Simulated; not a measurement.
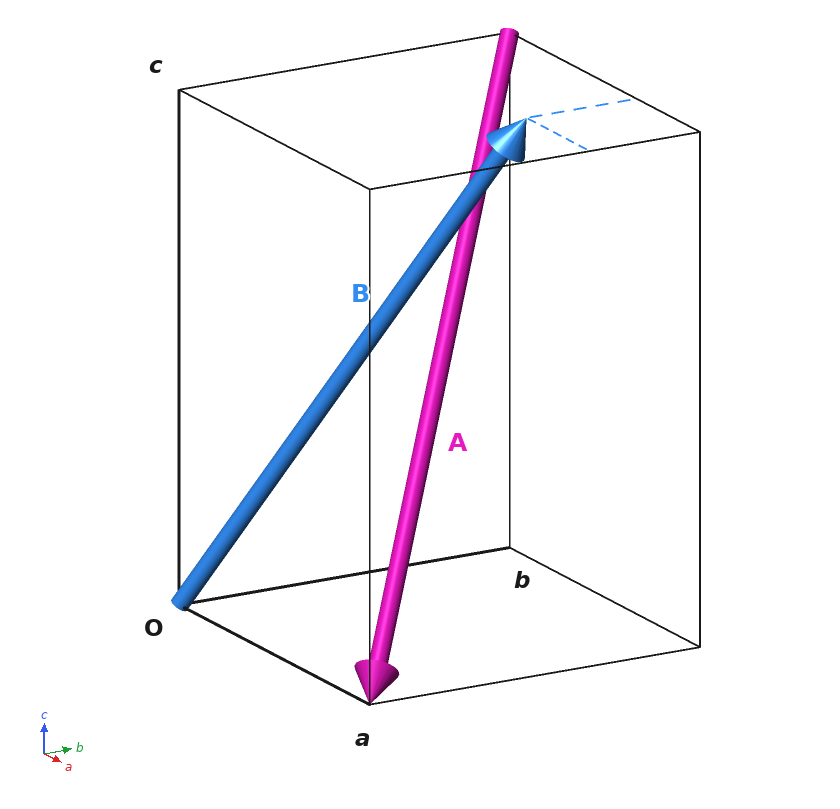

Crystal: TlF, the end point of a relaxation at fixed volume with DFT PBE+D3(BJ), scalar-relativistic, plane waves, PAW. Each arrow starts at a corner of the unit cell and ends on its surface; where a tip isn't a corner, dashed lines run from it parallel to the axes. Geometry calculated from the standardised cell; symmetry tolerance 0.002 Å.

a = 4.085 Å, b = 4.085 Å, c = 5.788 Å, α = 90.00°, β = 90.00°, γ = 90.00°.

Give [uvw] of each arrow.

Arrow A runs from (0, 1, 1) to (1, 0, 0), so [1 −1 −1]; Arrow B runs from (0, 0, 0) to (2/3, 2/3, 1), so [2 2 3].

How long is the vector ua + vb + wc in each case, and what angles do the directions make?

A 8.178 Å; B 20.857 Å. A–B: 126.1°.

Run time: the PBE+D3(BJ) fixed-volume relaxation behind this (2 atoms in its input) took 8.1 s of wall time on one thread of Arm Neoverse V1. The host was shared, and the program was a development build.
